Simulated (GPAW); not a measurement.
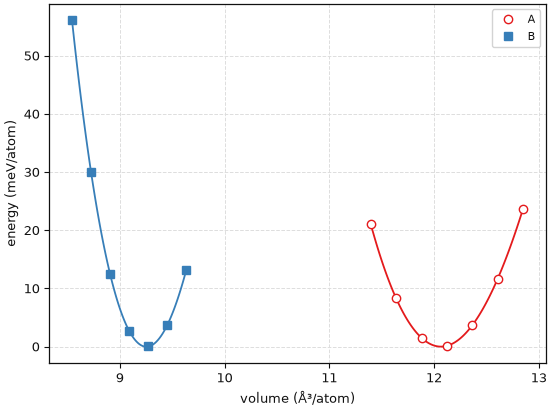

The figure compares two calculations of the energy against volume, each curve from its own zero. The first is for NbB₂, space group P6/mmm (No. 191).

The cell holds 3 atoms.

Calculation (GPAW 26.7.0): PAW DFT in plane waves, on a grid or in atomic orbitals, no spin polarisation; energies at scaled volumes of the given cell, shape and fractions fixed, counted from the fit's minimum, third-order Birch-Murnaghan fit. Level: PBE.

- k mesh: 10×10×8
- occupations: Fermi–Dirac
- smearing width: 0.05 eV
- potentials: GPAW PAW data sets (gpaw data 1.2.1)
- wave cutoff: 800 eV
- program settings: basis pw

In the second, Nb is replaced by Y on all its sites, which gives YB₂ in the same structure.

Q: Which of A and B is the second calculation, and what did the change do?

A: A. The equilibrium volume rises from 9.25 to 12.07 Å³/atom (+30 %) and the bulk modulus falls from 289 to 165 GPa (−43 %).

For both, limits of the calculation: the atomic fractions, and in a volume scan the shape, are frozen while scaling, which makes layered, chain and framework solids too stiff.

V0 and the bulk modulus come from third-order Birch–Murnaghan fits.

Cost: of two timed runs behind this (PBE equation of state; inputs of 3 atoms), the shorter needed 3.9 min of wall time and the longer 7.7 min, on one thread of Arm Neoverse N1 or Arm Neoverse V1. The hosts were shared, so the times are rough.
